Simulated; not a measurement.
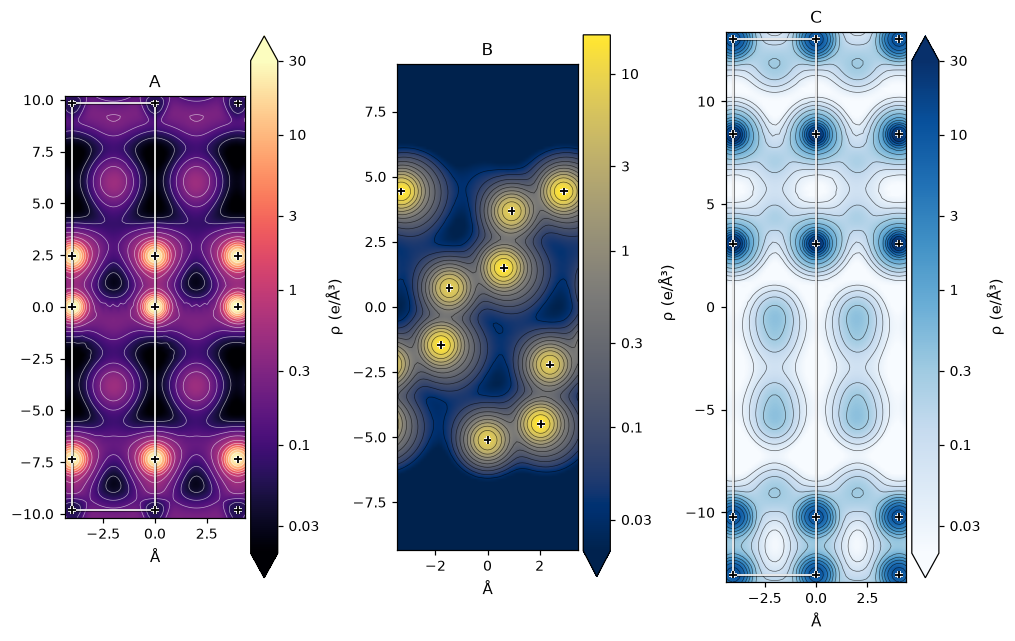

The valence electron density of 3 systems, each on a plane through atoms (crosses mark nuclei in the plane).

Computed with DFT r2SCAN, scalar-relativistic, plane waves, PAW.

System 1: SnO (slab), the (100) plane of the calculation cell, a cut from vacuum to vacuum. 

```xyz
16
Lattice="3.8080 0.0000 0.0000 0.0000 6.2327 0.0000 0.0000 0.0000 25.5512" Properties=species:S:1:pos:R:3 pbc="T T T"
O     0.0000    2.2190    7.6597
Sn    1.9040    1.4197    8.3409
Sn    0.0000    4.2617    8.2778
O     1.9040    3.4195    9.1026
O     0.0000    4.6193   10.5603
Sn    1.9040    3.7218   11.2729
Sn    0.0000    0.4346   11.3074
O     1.9040    5.8087   12.0494
O     0.0000    0.7549   13.5018
Sn    1.9040    6.1290   14.2438
Sn    0.0000    2.8418   14.2783
O     1.9040    1.9444   14.9909
O     0.0000    3.1441   16.4486
Sn    1.9040    2.3019   17.2734
Sn    0.0000    5.1439   17.2103
O     1.9040    4.3446   17.8915
```

System 2: AlGaAs$_{2}$, the (010) plane of the conventional cell. Space group R3m; a cell that goes back to a database of computed crystals (as listed there, or changed since), not necessarily the ambient phase.

```
Al Ga As
1.0
     4.01181    0.00000    0.00000
    -2.00591    3.47433    0.00000
     0.00000    0.00000   19.65075
Al Ga As
3 3 6
Direct
  0.66667 0.33333 0.33303
  0.33333 0.66667 0.66637
  0.00000 0.00000 0.99970
  0.33333 0.66667 0.16688
  0.00000 0.00000 0.50021
  0.66667 0.33333 0.83354
  0.00000 0.00000 0.12486
  0.66667 0.33333 0.45820
  0.33333 0.66667 0.79153
  0.33333 0.66667 0.29190
  0.00000 0.00000 0.62523
  0.66667 0.33333 0.95856
```

System 3: InSe, the (010) plane of the conventional cell. Space group R3m.

```
In Se
1.0
     4.04354    0.00000    0.00000
    -2.02177    3.50181    0.00000
     0.00000    0.00000   26.05837
In Se
6 6
Direct
  0.00000 0.00000 0.00240
  0.66667 0.33333 0.33574
  0.33333 0.66667 0.66907
  0.00000 0.00000 0.10978
  0.66667 0.33333 0.44311
  0.33333 0.66667 0.77644
  0.33333 0.66667 0.28744
  0.00000 0.00000 0.62077
  0.66667 0.33333 0.95410
  0.66667 0.33333 0.15808
  0.33333 0.66667 0.49141
  0.00000 0.00000 0.82475
```

Q: Which map belongs to which system?

A: Panel A is system 2, AlGaAs$_{2}$: the plane holds Al, Ga and As. Al–As (2.46 Å): ρ is about 0.49 e/Å³ halfway. Panel B is system 1, SnO: the plane holds O and Sn. Sn–O (2.13 Å): the density is about 0.57 e/Å³ at the midpoint. Panel C is system 3, InSe: the plane holds In and Se. In–In (2.80 Å): ρ is about 0.34 e/Å³ halfway.

Wall times, where recorded: r2SCAN cell relaxation (4 atoms), 2.3 min on one thread of Intel Xeon 6975P-C (Granite Rapids); r2SCAN relaxation (16 atoms), 16 min on 2 threads of Intel Xeon Platinum 8488C (Sapphire Rapids). Launch command of the longer: `dft run input.yaml --threads 2 --pin off --max-ram 5120MiB --backend cpu --events-out ev --progress --plain --runs-dir out`. Each time covers all that its run computed. The hosts were shared, so the times are rough. The program was a development build.
